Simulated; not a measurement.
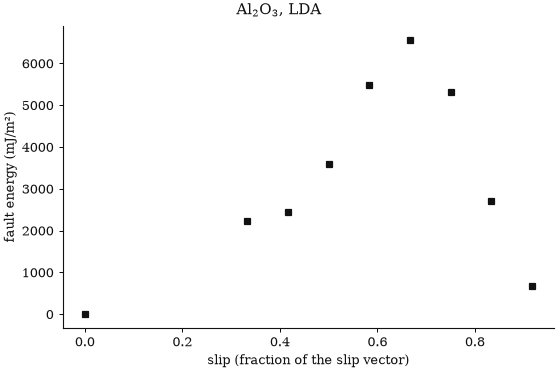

The picture above shows the fault energy against slip for Al₂O₃, space group R3m (No. 160).

Structure:
```
CELL_PARAMETERS angstrom
-1.49411 -2.58787 0.00000
1.49411 -2.58787 0.00000
0.00000 0.00000 17.15392
ATOMIC_POSITIONS crystal
Al 0.00000 0.00000 0.55762
Al 0.33333 0.33333 0.89095
Al 0.66667 0.66667 0.22429
Al 0.00000 0.00000 0.05726
Al 0.33333 0.33333 0.39059
Al 0.66667 0.66667 0.72393
O 0.00000 0.00000 0.72246
O 0.33333 0.33333 0.05579
O 0.66667 0.66667 0.38913
O 0.00000 0.00000 0.16849
O 0.33333 0.33333 0.50182
O 0.66667 0.66667 0.83516
O 0.00000 0.00000 0.94417
O 0.33333 0.33333 0.27750
O 0.66667 0.66667 0.61083
```

Method: rigid slide of a crystal across a plane by tilting cell vector c, one fault a cell, unrelaxed, by plane-wave density functional theory with PAW datasets, free energies less that of the undisturbed cell; scalar-relativistic. Level: LDA, no spin polarisation.

wave cutoff 420 eV; k mesh 9×9×2; occupations Gaussian; smearing width 0.05 eV; k shift (0, 0, 0) (mesh steps); start relaxed; height of the cut 0 (fraction of cell vector c); slip vector (1, 1) (multiples of cell vectors a and b).

The points at slip 0.0833, 0.1667 and 0.2500 are left out of the plot. What values does the calculation give there?

```
slip (fraction of the slip vector)  fault energy (mJ/m²)
                            0.0833                 499.1
                            0.1667                1481.5
                            0.2500                2131.0
```

Note: odd k mesh can miss points on the zone edge.

Timing: 12 of the runs behind this (LDA single point; inputs of 15 atoms) took 7.9 to 26 s of wall time each (median 18 s), on 2 threads of Arm Neoverse V1. Launch command: `dft run input.yaml --threads 2 --pin off --max-ram 5120MiB --backend cpu --events-out ev --progress --plain --runs-dir out`. The hosts were shared, so the times are rough. The program was a development build.
